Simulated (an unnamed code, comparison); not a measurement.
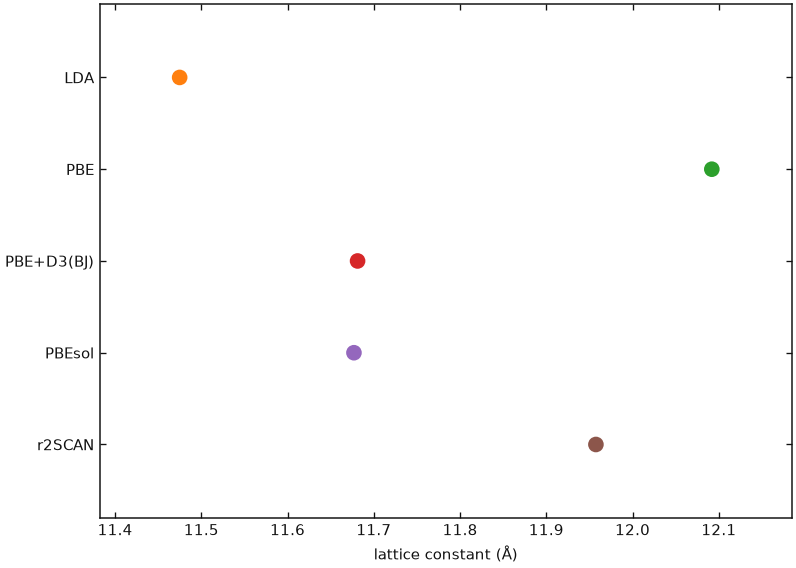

The plot gives the lattice constant c (P-42m, standard setting) of AgIn₅Se₈ (tetragonal P-42m), space group P-42m (No. 111) by several levels of theory; the measured value is left out.

Calculation (unnamed code): density functional and related methods for the ideal system with static nuclei, beside a published experiment.

- measurement temperature: 293 K

The measurement: single-crystal XRD; melt and slow-cooled single crystal.

Settings: LDA: 420 eV, k mesh 6×6×4, own relaxed cell; PBE: 420 eV, k mesh 6×6×4, own relaxed cell; PBE+D3(BJ): 420 eV, k mesh 6×6×4, own relaxed cell; PBEsol: 420 eV, k mesh 6×6×4, own relaxed cell; r2SCAN: 500 eV, k mesh 6×6×4, own relaxed cell.

Question: What does the experiment give, and which level comes nearest?

Answer: The measured value is 11.584 ± 0.004 Å. About equally near: PBEsol; PBE+D3(BJ); LDA. From nearest to farthest: PBEsol 11.68 (+0.8 %); PBE+D3(BJ) 11.68 (+0.8 %); LDA 11.47 (−0.9 %); r2SCAN 11.96 (+3.2 %); PBE 12.09 (+4.4 %) (values in Å). The measurement lies within the span of the levels: LDA falls short and PBE overshoots, the usual pattern of over- and underbinding; PBE lacks the dispersion attraction, which the corrected levels supply.

Keep in mind: about the measurement and the calculation: same quantity in the same setting; measured at 293 K, computed for static nuclei.

Wall-clock times with 14 atoms in the input, where recorded: PBE single point, 6.4 s; PBE cell relaxation (2 runs), 22 to 53 s each; LDA cell relaxation, 70 s; PBEsol cell relaxation, 80 s; PBE+D3(BJ) cell relaxation, 85 s; r2SCAN cell relaxation, 2.1 min. They ran on 8 threads of Intel Xeon Platinum 8581C (Emerald Rapids). This isn't a like-for-like benchmark. The hosts were shared, and the unnamed code was a development build.
